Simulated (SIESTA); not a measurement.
**A series of single points on Ba$_{2}$N**

System: Ba$_{2}$N (R-3m, 3 atoms in the cell).
Method: Kohn-Sham DFT of a periodic cell, PBE, PseudoDojo 0.4 standard, converted to PSML, no spin polarisation (SIESTA 5.4.2).

The 7 runs differ only in the geometry, by an even scaling of the cell at fixed fractional positions. The structure derives from an entry of the Crystallography Open Database.

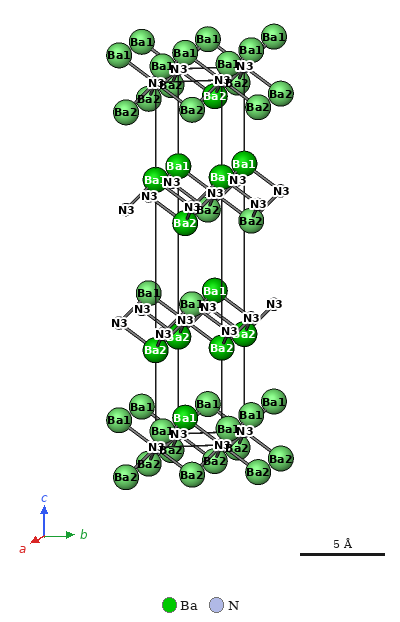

Figure 1. The structure of run 4 (ball-and-stick view of the cell 3 times as large as that of the calculation, set on its symmetry axes, seen slightly off an axis; neighbours outside the cell are drawn fainter; atoms are numbered from 1 in the order of the input).

### Input of run 4
```
SystemName                      Ba2N
SystemLabel                     Ba2N
NumberOfSpecies                 2
NumberOfAtoms                   3
%block ChemicalSpeciesLabel
  1  56 Ba
  2   7 N
%endblock ChemicalSpeciesLabel
%include structure.fdf

%block kgrid.MonkhorstPack
    8   0   0  0.0
    0   8   0  0.0
    0   0   8  0.0
%endblock kgrid.MonkhorstPack
XC.Functional                   GGA
XC.Authors                      PBE
PAO.BasisSize                   DZP
PAO.EnergyShift                 0.003 Ry
Mesh.Cutoff                     800 Ry
OccupationFunction              FD
ElectronicTemperature           0.05 eV
MaxSCFIterations                120
SCF.MustConverge                false
SCF.Mixer.Method                Pulay
SCF.Mixer.Weight                0.25
SCF.Mixer.History               8
SCF.DM.Tolerance                5.0e-05
SCF.H.Tolerance                 1.0e-03 eV
WriteForces                     true
Charge.Mulliken                 end
Charge.Hirshfeld                end
Charge.Voronoi                  end
SaveRho                         true
SaveElectrostaticPotential      true
%block PAO.Basis
  Ba 5
  n=5 0 2
    4.395 0.000
  n=6 0 2
    9.500 0.000
  n=5 1 2
    5.243 0.000
  n=6 1 1
    9.500
  n=5 2 1
    7.000
%endblock PAO.Basis
```

### File structure.fdf of run 4
```
LatticeConstant                 1.0 Ang
%block LatticeVectors
     2.0145000000     1.1630721173     7.4750000000
    -2.0145000000     1.1630721173     7.4750000000
     0.0000000000    -2.3261442346     7.4750000000
%endblock LatticeVectors
AtomicCoordinatesFormat         Fractional
%block AtomicCoordinatesAndAtomicSpecies
     0.7335300000     0.7335300000     0.7335300000  1  Ba
     0.2664700000     0.2664700000     0.2664700000  1  Ba
     0.0000000000     0.0000000000     0.0000000000  2  N
%endblock AtomicCoordinatesAndAtomicSpecies
```

Command:
```bash
siesta < Ba2N.fdf > Ba2N.out 2>&1
```

Run 6 has the same physical settings and fractional positions; its lattice vectors (Å) are:
```
   2.041010    1.178377    7.573367
  -2.041010    1.178377    7.573367
   0.000000   -2.356755    7.573367
```

### Results, with one run withheld

```tsv
run	volume per atom (Å³)	free energy per atom, from the lowest run given (meV)	pressure (GPa)
1	32.926	25.03	3.09
2	33.627	13.55	2.19
3	34.327	5.77	1.39
4	35.028	1.34	0.65
5	35.729	0.00	−0.02
6	36.429	?	?
7	37.130	5.47	−1.18
```

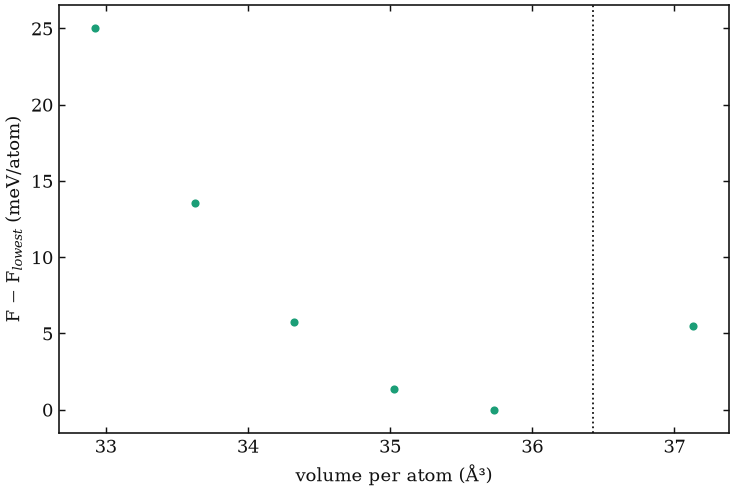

Figure 2. Free energy per atom of the runs given; the dotted line marks run 6.

Estimate the energy of run 6 from the others.

A cubic polynomial in V^(−2/3) (the Birch–Murnaghan form), fitted to the 6 runs given, misses them by at most 0.01 meV per atom. With x = V^(−2/3) − 0.09391 Å⁻², it reads F = 2.7263 + 3237.2 x + 9.558e+05 x² − 1.9529e+06 x³ (meV per atom). At run 6 it gives 1.45 meV per atom, and the run itself gives 1.47. The slope of the fit gives a pressure −dF/dV of −0.63 GPa there, and the run prints −0.63 GPa. The fit has its minimum at 35.705 Å³ per atom, where V d²F/dV² gives 32.8 GPa. Cell shape and fractional positions are held, so this is the stiffness under even scaling; the relaxed bulk modulus wasn't computed and can be far lower in a crystal of layers, chains or molecules like this one.

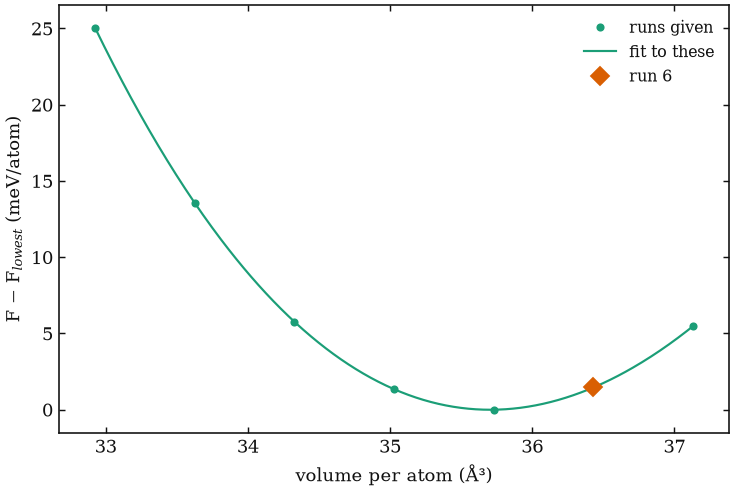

Figure 3. The fit and the withheld run.

### Some lines of the output (run 6)
```
[...]
outcell: Cell volume (Ang**3)        :    109.2873
stepf: Fermi-Dirac step function
siesta: Etot    =     -1796.885592
siesta: FreeEng =     -1796.905380
        iscf     Eharris(eV)        E_KS(eV)     FreeEng(eV)     dDmax    Ef(eV) dHmax(eV)
siesta: E_KS(eV) =            -1811.6982
siesta: E_KS - E_eggbox =     -1811.6982
siesta: Etot    =     -1811.698213
siesta: FreeEng =     -1811.714950
siesta:         Fermi =      -4.659957
siesta: Cell volume =        109.287302 Ang**3
    Orbital volume contribution        =           4.653825 eV
```

Notes: Points of doubt noted for this run: mulliken charges of long orbitals. The cell holds an odd number of electrons but the run has no spin polarisation. With a small basis of atomic orbitals these values can differ much from converged plane-wave results.

Run times: 7 timed runs behind this (PBE single point; inputs of 3 atoms) took 6.3 to 8.8 min of wall time each (median 6.9 min), on one thread of Intel Xeon at 2.7 GHz. Launch command of the longest: `siesta Ba2N.fdf > Ba2N.out 2>&1`. The hosts were shared with other jobs, which can slow a run.
